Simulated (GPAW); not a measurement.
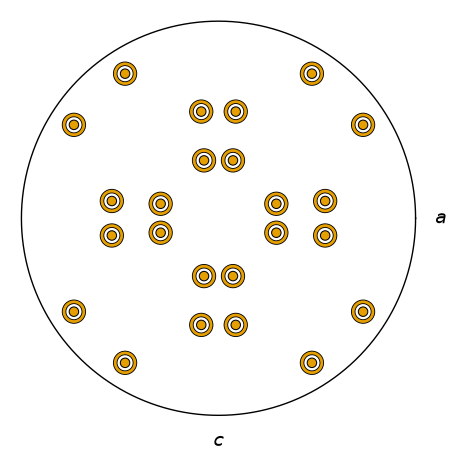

Stereographic projection: filled dots lie in the upper hemisphere, open rings in the lower. The b axis points at the viewer. The poles are all faces of one general form. Computed from the symmetry operations of a computed or model structure of composition CaF2.

> Which point group is this?

m-3m (Oh), order 48, cubic system: three fourfold axes, four threefold axes, six twofold axes, nine mirror planes, an inversion centre.

> Can such a crystal be piezoelectric, pyroelectric or chiral?

It is centrosymmetric, so neither piezoelectric nor pyroelectric; it is not chiral.

Timing: a run of the PBE single point behind this (3 atoms in its input) needed 24 s of wall time on one thread of Arm Neoverse V2. The host was shared, so the time is rough.
